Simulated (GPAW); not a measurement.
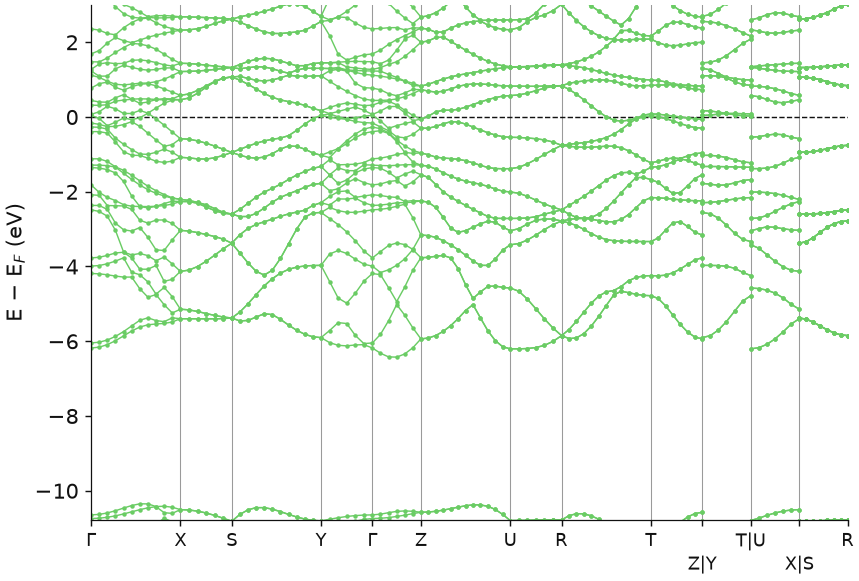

Band structure. Energies are counted from the Fermi level.

> Which Bravais lattice do the labels of the path belong to?

A primitive orthorhombic lattice: the path Γ–X–S–Y–Γ–Z–U–R–T–Z|Y–T|U–X|S–R runs through the special points of its Brillouin zone.

System: VAs, space group Pnma, 8 atoms in the cell.

Space group Pnma (No. 62). a = 5.843 Å, b = 3.362 Å, c = 6.188 Å, α = 90.00°, β = 90.00°, γ = 90.00°
| atom | site | symmetry | x | y | z |
| --- | --- | --- | --- | --- | --- |
| As | 4c | .m. | 0.6940 | 0.2500 | 0.0770 |
| V | 4c | .m. | 0.5054 | 0.2500 | 0.6811 |

Level of theory: PBEsol, PAW data sets generated in the run's folder for this functional, collinear spin, ferromagnetic start that ends with little or no moment, no spin-orbit coupling, 3×5×3 k mesh, 600 eV cutoff, Fermi-Dirac smearing of 0.05 eV; code GPAW 26.7.0.

> Is there a gap at the Fermi level?

A metal: bands cross the Fermi level along this path.

> Which levels at U lie nearest to the Fermi level?

At U the nearest levels lie 0.55 eV below and 0.57 eV above the Fermi level.

The k mesh is coarse (spacing up to 0.37 Å⁻¹), so the values aren't converged. Spin-orbit coupling is left out, which matters for As. The cell is at −3 GPa in this functional. The cell comes from a database of computed structures, and whether it is the stable form of this composition wasn't checked. Bands are joined in order of energy, so crossings between the computed points show as kinks or gaps. In reduced coordinates of the cell that was run, X is (0, −0.5, 0), S is (−0.5, −0.5, 0), Y is (−0.5, 0, 0), Z is (0, 0, −0.5), U is (0, −0.5, −0.5), R is (−0.5, −0.5, −0.5) and T is (−0.5, 0, −0.5).

Time and hardware: the PBEsol band structure behind this (8 atoms in its input) needed 22 min on one thread of Arm Neoverse V1. The host was shared, so the time is rough.
